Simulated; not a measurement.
System: fluorite-type SrCl2, space group Fm-3m, 3 atoms in the primitive cell, relaxed with r2SCAN; cubic a = 6.995 Å. Starting point: PBE, built-in PAW set, no spin polarisation, no spin-orbit coupling, 4×4×4 k mesh, 420 eV cutoff, fixed occupations. Many-body step: G0W0 with empty bands 255, screening cutoff 120 eV and frequency treatment contour deformation.

In PBE the smallest gap over these k points is 5.31 eV, with direct gaps of 5.51 eV at X, 5.64 eV at Γ and 6.33 eV at W.

> What does G0W0 give?

Over the k points that were corrected, the smallest gap goes from 5.31 eV in PBE (X to Γ) to 7.41 eV in G0W0 (X to Γ), a change of +2.10 eV (+39 %). Counted from the valence top, the lowest empty level moves by +2.41 eV at X, +2.10 eV at Γ and +2.49 eV at W; over the 8 points that were corrected the shifts run from +2.10 to +2.79 eV: a spread of 0.69 eV on a mean of 2.45 eV, so one scissor shift doesn't describe this level. The top filled level also moves against the valence top, by −0.14 eV at L. The quasiparticle weight (renormalisation factor) lies between 0.79 and 0.85 for the top filled and first empty levels.

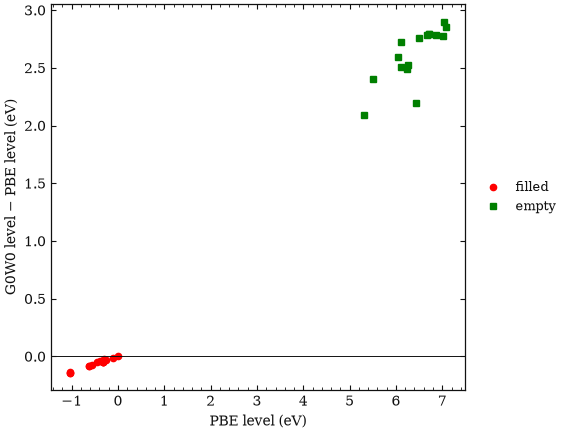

Change of each level from PBE to G0W0 against its PBE energy, both sets counted from their own valence top.

```
k point  PBE direct gap (eV)  G0W0 direct gap (eV)
      X                 5.51                  7.92
      Γ                 5.64                  7.79
      W                 6.33                  8.84
```

The cell comes from a database of computed structures, and whether it is the stable form of this composition wasn't checked. Bands, cutoffs and mesh are finite, so these values aren't at the basis limit.

Run time: the run behind this (3 atoms in its input) took 34 s of wall time on one NVIDIA H100 GPU, with 2 threads of AMD EPYC 7R13 (Zen 3). The host was shared with other jobs. The program was a development build.
